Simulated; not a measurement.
Geometry relaxation, with input and output: MoS4

The run: geometry relaxation of MoS4 (slab, 5 atoms in the cell). Method and program: DFT PBEsol, scalar-relativistic, plane waves, PAW, no spin polarisation.

The structure derives from a Materials Project entry. The input holds or restrains some coordinates. It belongs to a series of runs on one base structure; here: clean slab, lower half held.

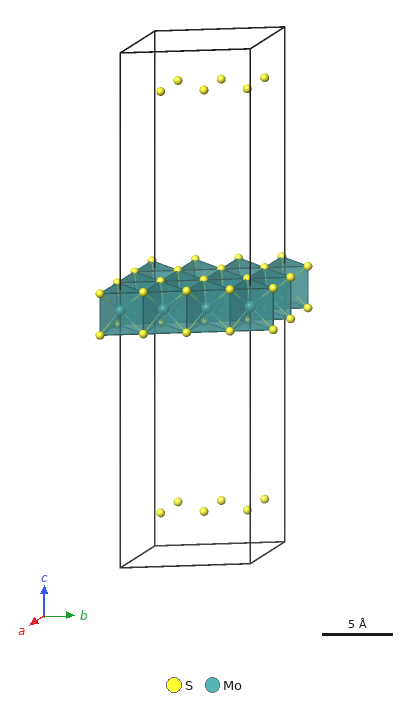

*The starting structure (polyhedral view of the 2 × 3 repeat of the cell, with the vacuum cut short, seen slightly off an axis; polyhedra are completed across the faces of the cell). An atom can appear more than once, as a periodic image.*

Summary:

| quantity | value |
| --- | --- |
| outcome | converged under the restraints of the input |
| electrons treated | 38 |
| free energy | −8435.7911 eV |
| work function, top face | 7.02 eV |
| work function, bottom face | 7.02 eV |
| Fermi energy | −3.388 eV |
| gap on the k-point mesh | none (metallic) |
| final volume | 415.02 Å³ |
| work function (upper face) | 7.02 eV |
| largest force (length of the vector) at the end, held atoms and coordinates included | 0.008 eV/Å |
| hardware | 2 threads of Intel Xeon @ 2.50GHz (Skylake/Cascade Lake), 189 GiB of memory available, shared host |
| wall time | 29 s (CPU time 55 s) |
| peak memory | 0.64 GiB |

Notes:

The program warns: the exchange-correlation potential is rough where the density is thin.

Input:
```yaml
crystal:
  lattice:
    - [3.1415002725, 0.0, 0.0]
    - [-1.5707501363, 2.720619042, 0.0]
    - [0.0, 0.0, 48.5584351538]
  atoms:
    - { symbol: S, position: [0.3333333333, 0.6666666667, 0.175046827] }
    - { symbol: S, position: [0.3333333333, 0.6666666667, 0.4679131505] }
    - { symbol: Mo, position: [0.0, 0.0, 0.5] }
    - { symbol: S, position: [0.3333333333, 0.6666666667, 0.5320868495] }
    - { symbol: S, position: [0.3333333333, 0.6666666667, 0.824953173] }
basis:
  ecutwfc: 420
kpoints:
  mp_grid: { grid: [9, 9, 1] }
hamiltonian:
  xc: pbesol
scf:
  occupations: { method: gaussian, width: 0.05 }
output:
  forces: true
  eigenvalues: true
  write_density: true
  write_potential: true
  elf: true
  volumetric_format: npy
relax:
  adjacent_minimum: "off"
  f_tol: 0.03
  max_steps: 70
  constraints: [{ sites: [0, 1] }]
efield:
  axis: 3
  dipole_correction: true
  ramp_width: 0.04
```

Run as:
```bash
dft run input.yaml --threads 2 --pin off --max-ram 5120MiB --backend cpu --events-out ev --progress --plain --runs-dir out
```

Output:
```
Engine: dft, x86_64-unknown-linux-gnu
Pseudopotentials: kind: paw
Pseudopotential: S, paw, valence charge 6, recommended cutoff 420 eV (normal), S.paw
Pseudopotential: Mo, paw, valence charge 14, recommended cutoff 420 eV (normal), Mo.paw
Functional definition: PBEsol
  exchange = pbesol_x
  correlation = pbesol_c
Crystal: 5 atoms, lattice volume = 415.020 Å³
Basis set: ecut = 420 eV, 8035 PW (Γ), exchange–correlation on 48×48×720 points (8 copies of the dense FFT grid, shifted against one another)
Bands: 24, of which v1, the nominal top of the filled ones, is band 19 counted from 1 (18 counted from 0)
Symmetry: 6 space group operations
k-points: 12 of 81 (time reversal used)
Non-local potential: S, projectors of the file, l = 0: 2, l = 1: 2, l = 2: 2
Non-local potential: Mo, projectors of the file, l = 0: 3, l = 1: 2, l = 2: 2, l = 3: 1
PAW form: soft (Blöchl's): semilocal exchange-correlation on the pseudo side does not see the compensation charge
PAW frozen core: S, regenerated for the run's functional, and the local potential with it (the file was generated under x = pbe(κ = 0.804, μ = 0.2195149727645171), c = pbe(β = 0.06672455060314922))
PAW frozen core: Mo, regenerated for the run's functional, and the local potential with it (the file was generated under x = pbe(κ = 0.804, μ = 0.2195149727645171), c = pbe(β = 0.06672455060314922))
PAW one-centre angular grid: S, 110 points (default); XC on 64 Gauss nodes
PAW one-centre angular grid: Mo, 590 points (default); XC on 64 Gauss nodes
Initial density: superposition of atomic densities (neutral atoms: chi_scale 0, normalization atom), corrected by the library's trained network
Initial wavefunctions: pseudopotential atomic-orbital guess
Functional: x = pbesol(κ = 0.804, μ = 0.12345679012345678), c = pbesol(β = 0.046)
SCF iter   1: F=—  HF=-8436.283756 eV  |F-HF|=—  |Δ(HF+E_count)|=         —  Δρ=2.09e-2  dr2=1.35e2  ethr=1.77e-3  p=0.000 e·Å  D=1.43e-13 V/Å  ΔV_dip=-0.00 eV  dr2_dipole=9.10e-7  V_vac-E_F(+/−)=6.91/6.91 eV  ⟨swp⟩=10.2  Hψ=1689  notcnv=0
efield: sawtooth ramp at fractional position 0.9800 (placed from the atoms, in the widest stretch of the axis that holds none; the zero of the levels goes with the place), width 0.0400; the density the first Hamiltonian is built on has a dipole p = 0.000 e·Å; the dipole correction subtracts the counter field D = 1.43e-13 V/Å, which shifts the + side's vacuum level by -0.00 eV against the − side's; the planar-averaged density in the ramp window peaks in size at 7.6e-6 e/Å³
preconditioner: auto → LDOS  [metal: Δε(μ)=0.032 eV  Ē_g=6.878 eV  σ=0.050 eV  W_gap=0.33  n_scr=28 (ndim 8)  ℏωp=10.0 eV  f_vac=0.686  D(μ)=9.82/eV (n_scr^D=30)  β→1.0]
SCF iter   2: F=—  HF=-8435.889465 eV  |F-HF|=—  |Δ(HF+E_count)|=   3.94e-1  Δρ=9.97e-3  dr2=7.24e-1  ethr=1.77e-3  p=0.000 e·Å  D=8.63e-6 V/Å  ΔV_dip=-0.00 eV  dr2_dipole=9.26e-6  V_vac-E_F(+/−)=7.07/7.07 eV  ⟨swp⟩=2.0  Hψ=410  notcnv=0  defer=8
SCF iter   3: F=—  HF=-8435.797994 eV  |F-HF|=—  |Δ(HF+E_count)|=   9.15e-2  Δρ=3.40e-3  dr2=2.58e-1  ethr=1.77e-3  p=0.000 e·Å  D=6.49e-6 V/Å  ΔV_dip=-0.00 eV  dr2_dipole=1.85e-4  V_vac-E_F(+/−)=7.03/7.03 eV  ⟨swp⟩=1.2  Hψ=300  notcnv=0  defer=6
SCF iter   4: F=—  HF=-8435.791941 eV  |F-HF|=—  |Δ(HF+E_count)|=   6.05e-3  Δρ=1.83e-3  dr2=1.17e-2  ethr=6.79e-4  p=0.000 e·Å  D=4.60e-7 V/Å  ΔV_dip=-0.00 eV  dr2_dipole=2.38e-5  V_vac-E_F(+/−)=7.00/7.00 eV  ⟨swp⟩=1.8  Hψ=379  notcnv=0  defer=5
SCF iter   5: F=—  HF=-8435.793550 eV  |F-HF|=—  |Δ(HF+E_count)|=   1.61e-3  Δρ=1.60e-3  dr2=2.68e-2  ethr=3.07e-5  p=-0.000 e·Å  D=-1.64e-6 V/Å  ΔV_dip=0.00 eV  dr2_dipole=8.59e-6  V_vac-E_F(+/−)=7.02/7.02 eV  ⟨swp⟩=2.0  Hψ=414  notcnv=0  defer=11
SCF iter   6: F=—  HF=-8435.791331 eV  |F-HF|=—  |Δ(HF+E_count)|=   2.22e-3  Δρ=5.72e-4  dr2=3.75e-3  ethr=3.07e-5  p=-0.000 e·Å  D=-1.05e-6 V/Å  ΔV_dip=0.00 eV  dr2_dipole=1.86e-7  V_vac-E_F(+/−)=7.02/7.02 eV  ⟨swp⟩=2.0  Hψ=372  notcnv=0  defer=11
SCF iter   7: F=—  HF=-8435.791087 eV  |F-HF|=—  |Δ(HF+E_count)|=   2.44e-4  Δρ=8.16e-5  dr2=1.80e-4  ethr=9.88e-6  p=-0.000 e·Å  D=-8.85e-7 V/Å  ΔV_dip=0.00 eV  dr2_dipole=4.87e-8  V_vac-E_F(+/−)=7.01/7.01 eV  ⟨swp⟩=1.2  Hψ=290  notcnv=0  defer=11
SCF iter   8: F=—  HF=-8435.791090 eV  |F-HF|=—  |Δ(HF+E_count)|=   2.34e-6  Δρ=1.31e-4  dr2=7.35e-5  ethr=4.74e-7  p=-0.000 e·Å  D=-7.32e-7 V/Å  ΔV_dip=0.00 eV  dr2_dipole=2.40e-8  V_vac-E_F(+/−)=7.01/7.01 eV  ⟨swp⟩=2.3  Hψ=431  notcnv=0  defer=11
SCF iter   9: F=—  HF=-8435.791096 eV  |F-HF|=—  |Δ(HF+E_count)|=   6.09e-6  Δρ=8.33e-5  dr2=3.51e-5  ethr=1.93e-7  p=-0.000 e·Å  D=-2.77e-8 V/Å  ΔV_dip=0.00 eV  dr2_dipole=2.11e-8  V_vac-E_F(+/−)=7.02/7.02 eV  ⟨swp⟩=1.9  Hψ=299  notcnv=0  defer=11
SCF iter  10: F=-8435.791086 eV  HF=-8435.791093 eV  |F-HF|=7.28e-6  |Δ(HF+E_count)|=   2.47e-6  Δρ=3.79e-5  dr2=9.60e-6  ethr=5.92e-8  p=-0.000 e·Å  D=-4.88e-7 V/Å  ΔV_dip=0.00 eV  dr2_dipole=4.45e-8  V_vac-E_F(+/−)=7.02/7.02 eV  ⟨swp⟩=15.8  Hψ=2743  notcnv=0
SCF 1 converged in 10 iterations: F = -8435.791086 eV  dr2 = 9.60e-6
  greatest PAW one-centre occupation: 0.999 electrons in one spin orbital (limit 2), on the Mo atom at site 2 (counted from 0), in its partial waves of l = 0
relax step   1: F+E_penalty+E_count = -8435.79108608 eV  Δ(F+E_penalty+E_count) = +0.000e0 eV  max|allowed force component| = 7.823e-3 eV/Å  Δτ_max = 0.0000 Å  (10 SCF iters, dr2 threshold 2.25e-5 eV, accepted)
Initial density: handed on by an earlier stage of this run
Initial wavefunctions: those handed on with the density
iter 1 solved again at ethr=2.55e-8 eV; its pass at ethr=3.10e-3 eV (dr2=9.68e-6 eV) is discarded
SCF iter   1: F=—  HF=-8435.791091 eV  |F-HF|=—  |Δ(HF+E_count)|=         —  Δρ=3.81e-5  dr2=9.67e-6  ethr=2.55e-8  p=-0.000 e·Å  D=-4.88e-7 V/Å  ΔV_dip=0.00 eV  dr2_dipole=4.48e-8  V_vac-E_F(+/−)=7.02/7.02 eV  ⟨swp⟩=1.0  Hψ=864  notcnv=0
efield: sawtooth ramp at fractional position 0.9800 (handed on by an earlier solve), width 0.0400; the density the first Hamiltonian is built on has a dipole p = -0.000 e·Å; the dipole correction subtracts the counter field D = -4.88e-7 V/Å, which shifts the + side's vacuum level by +0.00 eV against the − side's; the planar-averaged density in the ramp window peaks in size at 1.0e-6 e/Å³
preconditioner: auto → LDOS  [metal: Δε(μ)=0.039 eV  Ē_g=6.831 eV  σ=0.050 eV  W_gap=0.42  n_scr=28 (ndim 8)  ℏωp=10.0 eV  f_vac=0.685  D(μ)=13.10/eV (n_scr^D=90)  β→1.0]
SCF iter   2: F=—  HF=-8435.791099 eV  |F-HF|=—  |Δ(HF+E_count)|=   8.12e-6  Δρ=8.06e-5  dr2=6.53e-5  ethr=2.54e-8  p=0.000 e·Å  D=5.18e-7 V/Å  ΔV_dip=-0.00 eV  dr2_dipole=2.11e-6  V_vac-E_F(+/−)=7.01/7.01 eV  ⟨swp⟩=2.2  Hψ=464  notcnv=0
SCF iter   3: F=—  HF=-8435.791093 eV  |F-HF|=—  |Δ(HF+E_count)|=   6.49e-6  Δρ=1.46e-5  dr2=4.16e-6  ethr=2.54e-8  p=0.000 e·Å  D=1.56e-8 V/Å  ΔV_dip=-0.00 eV  dr2_dipole=6.65e-7  V_vac-E_F(+/−)=7.02/7.02 eV  ⟨swp⟩=2.7  Hψ=531  notcnv=0
SCF iter   4: F=-8435.791092 eV  HF=-8435.791092 eV  |F-HF|=1.72e-8  |Δ(HF+E_count)|=   3.65e-7  Δρ=3.01e-6  dr2=4.79e-8  ethr=2.63e-10  p=-0.000 e·Å  D=-7.20e-8 V/Å  ΔV_dip=0.00 eV  dr2_dipole=5.00e-10  V_vac-E_F(+/−)=7.02/7.02 eV  ⟨swp⟩=10.1  Hψ=2371  notcnv=0
SCF 2 converged in 4 iterations: F = -8435.791092 eV  dr2 = 4.79e-8
relax step   2: F+E_penalty+E_count = -8435.79109247 eV  Δ(F+E_penalty+E_count) = -6.389e-6 eV  max|allowed force component| = 7.634e-3 eV/Å  Δτ_max = 0.0000 Å  (4 SCF iters, accepted)
```

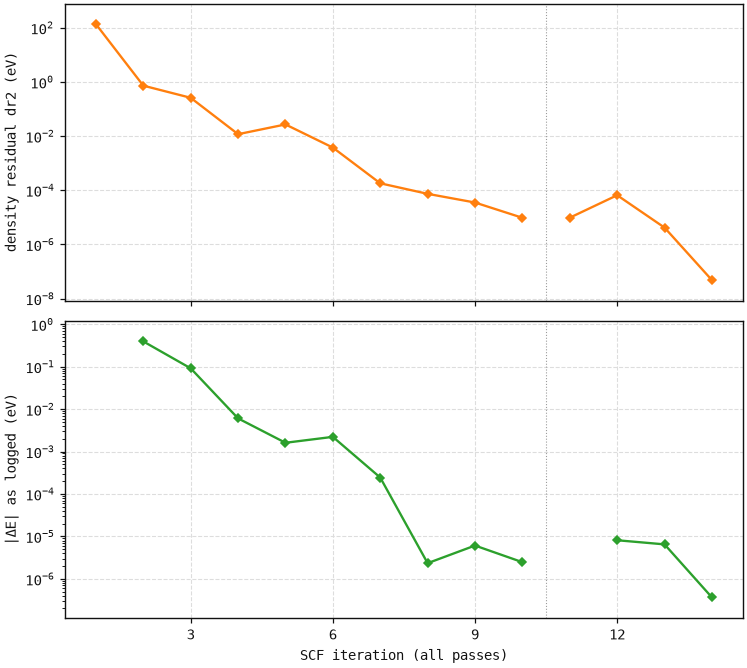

*Convergence of the self-consistent field: density residual dr2 and size of the energy change against the SCF iteration. The dotted lines part the SCF passes of the relaxation: geometry steps, rejected trials and re-solves on a re-selected basis.*

The passes take 10 and 4 iterations.

```
WARN: The input density's exchange-correlation potential varies sharply where the density is thin. Do not read a vacuum level from v_tot or v_xc, or from such a field of the output density. On a cell that repeats whose density bears no net charge and no dipole along the vacuum's axis use v_es (v_loc + v_h of the components); under efield.dipole_correction with no amplitude use v_es + v_field, which holds any external_charges[].barrier, or the levels of the report's work_function block, which leave it out; under a non-zero efield.amplitude the vacuum is tilted and has no level; on a cell that repeats and bears such a dipole with no correction it is tilted too, and efield.dipole_correction with no amplitude gives each side of its ramp a level where efield: is served; in a cell that repeats whose density bears a net charge (total_charge, or a fill off its count) it is curved and has none; of a slab under crystal.periodic whose density bears no net charge use v_es, which has a level on each side, short of where the two are joined; of another it falls or rises all the way out and has none; of a slab beside external_charges read slab_vacuum_level instead, which it has where they leave it neutral. The grid or the basis barely resolves most such structure, and the values can differ between equally converged runs; as a rule a tighter scf.convergence.dr2_threshold does not remove it. Where the density itself ripples (under the LDA too) a higher basis.ecutwfc lessens it. The files hold the spikes' plane waves up to the density's cutoff. Files: v_tot and the like, and their columns of v_z.tsv (output.write_potential); v_xc and the like, and their columns of v_comp_z.tsv (output.write_potential_components); where files of the output density stand in their place, no point of their own thin density is over the threshold below, and this is of outcome.potential() and, of a run that writes arrays (npy), the arrays of these names. Measured: with its Gaussian average of σ = 0.25 Å subtracted twice, the exchange-correlation potential is over 0.1 eV at 28 of the grid points where the equally averaged density (valence and model cores) is under 1e-3 e/Å³, and 0.177 eV at the most among them, at an averaged density of 4.5e-7 e/Å³. See output.write_potential in the manual, Limitations
SCF converged after 4 iterations
Free energy (F): -8435.791092 eV
Harris-Foulkes:  -8435.791092 eV  (|F-HF|=1.72e-8)
Internal energy: -8435.774708 eV  (E = F + TS)
E sigma→0 (E₀):  -8435.782900 eV
Entropy (-TS):   -0.016384 eV (-3.277 meV/atom)
Fermi energy:    -3.388145 eV
Dipole field:    D = -0.000021 V/Å  (p = -0.000048 e·Å, saw-weighted, corrected)
Work function:   Φ+ = 7.0162 eV   Φ− = 7.0151 eV
Levels:          The Fermi level and band energies are counted from a zero that moves with the ramp; work functions are not
--- Per-component energies (eV) ---
  E_band       = -606.719543
  E_kinetic    = 853.769125
  E_local      = -36845.761773  (includes V_loc(G=0)·N_el)
  E_nonlocal   = 259.708414
  E_hartree    = 17928.549927
  E_xc         = -558.886876
  E_vxc        = -567.279725  (∫ρ·V_xc dr)
  E_paw        = -5479.556823  (= ΣΔE_a)
  E_vpaw       = -164.268887  (= ΣTr[D̂ρ^β])
  E_aug_tail   = 0.000035  (compensation charges beyond the density's cutoff)
  E_efield     = 0.000000  (sawtooth field / dipole correction)
  E_vefield    = 0.000000  (∫n·V_field dr)
  E_ewald      = 15405.946165
  E_core_change = 0.457097  (= ΣΔE_core)
  E_smearing   = -0.016384  (= −TS)
  E_closure    = 0.000000  (closes the sum)
  Σ components = -8435.791092   (vs F -8435.791092, Δ=0.00e0)
--- Forces (eV/Å), atoms counted from 1 ---
  atom   1  S      0.00000000    -0.00000000     0.00019148
  atom   2  S      0.00000000    -0.00000000    -0.00763363
  atom   3  Mo    -0.00000000    -0.00000000    -0.00000092
  atom   4  S      0.00000000    -0.00000000     0.00763417
  atom   5  S      0.00000000    -0.00000000    -0.00019148
  max |Σ_I F_I| component: 3.79e-7 eV/Å
--- Band table (eV; the first three rows and the last of 12) ---
  k-point 0: bands = ["-64.1263", "-38.3302", "-38.0692", "-38.0692", "-17.6405", "-16.2718", "-15.7390", "-15.7390", "-9.1809", "-6.0410", "-6.0410", "-5.2466", "-5.0663", "-5.0663", "-4.8795", "-4.8795", "-3.4776", "-1.4983", "-1.4983", "-1.4983", "-1.4983", "-0.5227", "-0.5227", "-0.2450"]
  k-point 1: bands = ["-64.1210", "-38.3199", "-38.1212", "-38.0810", "-17.4476", "-16.1935", "-15.5872", "-15.5872", "-8.9683", "-6.4434", "-5.9523", "-5.8395", "-5.1712", "-4.9191", "-4.9191", "-4.4802", "-3.5682", "-2.2949", "-2.2949", "-1.6745", "-1.6745", "-0.7319", "-0.7288", "-0.4570"]
  k-point 2: bands = ["-64.1076", "-38.2938", "-38.2510", "-38.1106", "-16.9222", "-15.9809", "-15.1628", "-15.1628", "-8.5671", "-7.1586", "-6.8621", "-5.7618", "-5.3131", "-4.6242", "-4.5113", "-4.5113", "-4.0296", "-3.9685", "-3.9685", "-2.0756", "-2.0756", "-1.1972", "-0.8584", "-0.5482"]
  k-point 11: bands = ["-64.0753", "-38.3947", "-38.3447", "-38.2305", "-15.3233", "-15.2991", "-13.7804", "-13.7804", "-9.0074", "-8.1376", "-7.6140", "-6.9747", "-6.3563", "-5.6331", "-5.6331", "-5.6331", "-5.6331", "-5.5828", "-3.4221", "-3.2403", "-3.2403", "-1.6189", "-0.3539", "0.2953"]
--- Relaxed structure (2 steps of the walk, 2 accepted, 0 SCFs on fresh bases) ---
  F+E_penalty+E_count = -8435.79109247 eV   max|allowed force component| = 7.634e-3 eV/Å
  atoms:
    - { symbol: S, position: [0.33333333333333337, 0.6666666666666666, 0.175046827] }
    - { symbol: S, position: [0.33333333333333337, 0.6666666666666666, 0.4679131505] }
    - { symbol: Mo, position: [-7.703719777548943e-34, -8.88178419881071e-18, 0.49999999999999994] }
    - { symbol: S, position: [0.33333333333333337, 0.6666666666666666, 0.5320868495] }
    - { symbol: S, position: [0.33333333333333337, 0.6666666666666666, 0.8249531729999999] }
```

Trajectory as extended XYZ (Å, eV, eV/Å), 2 frames, from step=1 to step=2:
```
5
Lattice="3.1415 0.0000 0.0000 -1.5708 2.7206 0.0000 0.0000 0.0000 48.5584" Properties=species:S:1:pos:R:3:forces:R:3 step=1 energy=-8435.79109
S     0.0000    1.8137    8.5000    0.0000   0.0000   0.0002
S     0.0000    1.8137   22.7211    0.0000   0.0000  -0.0075
Mo    0.0000    0.0000   24.2792    0.0000   0.0000  -0.0008
S     0.0000    1.8137   25.8373    0.0000   0.0000   0.0078
S     0.0000    1.8137   40.0584    0.0000   0.0000  -0.0002
5
Lattice="3.1415 0.0000 0.0000 -1.5708 2.7206 0.0000 0.0000 0.0000 48.5584" Properties=species:S:1:pos:R:3:forces:R:3 step=2 energy=-8435.79109
S     0.0000    1.8137    8.5000    0.0000   0.0000   0.0002
S     0.0000    1.8137   22.7211    0.0000   0.0000  -0.0076
Mo    0.0000    0.0000   24.2792    0.0000   0.0000   0.0000
S     0.0000    1.8137   25.8373    0.0000   0.0000   0.0076
S     0.0000    1.8137   40.0584    0.0000   0.0000  -0.0002
```

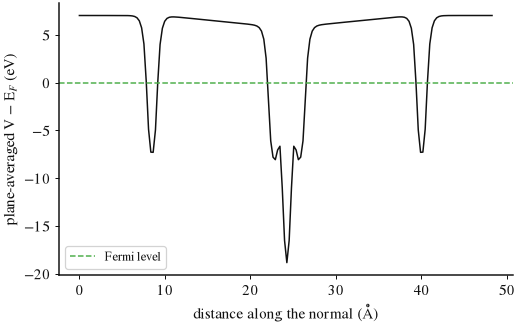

*Plane average of the electrostatic potential energy of an electron across the cell, from the Fermi level.*

The vacuum level lies 7.02 eV above the Fermi level.

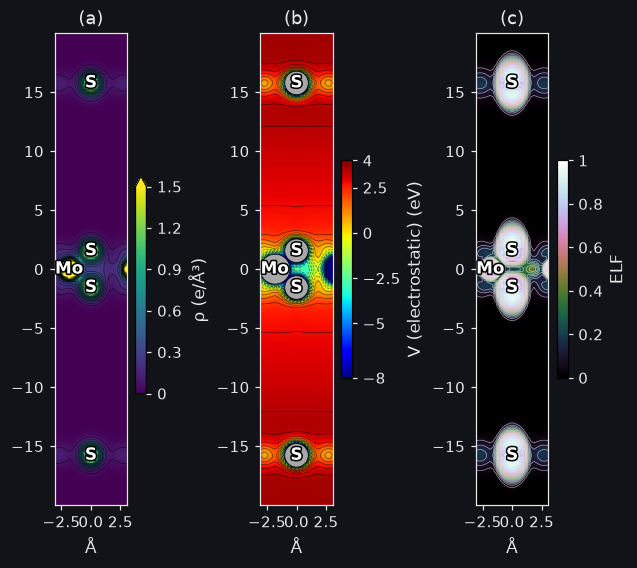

*(a) valence charge density (pseudo); (b) electrostatic potential energy of an electron; (c) electron localisation function on the (110) plane of the calculation cell, a cut from vacuum to vacuum. Grey discs, where drawn, cover atomic cores.*

The section cuts through S and Mo sites. Mo–S (2.39 Å): the density is about 0.62 e/Å³ at the midpoint; the ELF is about 0.45 at the midpoint. The density dies away to nearly zero in the vacuum. The strong features right at Mo lie inside the PAW spheres (semicore, d or f shells) and say nothing about bonding. In a PAW calculation such maps are meaningful between the atoms, not at the nuclei.

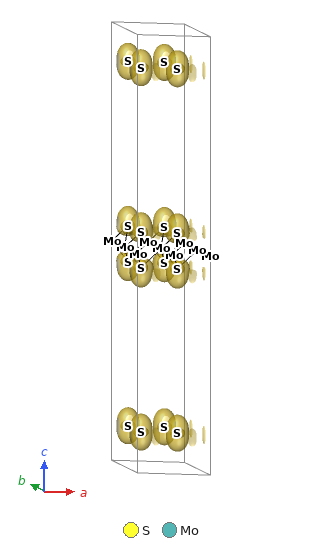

*Isosurface of the ELF at 0.75 (yellow), seen slightly off an axis. Only the valence region is drawn (cores and ρ < 0.01 e/Å³ removed). Sticks mark near contacts.*

Along the contacts the grid gives the following. Mo–S (2.39 Å): the ELF is about 0.45 at the midpoint.
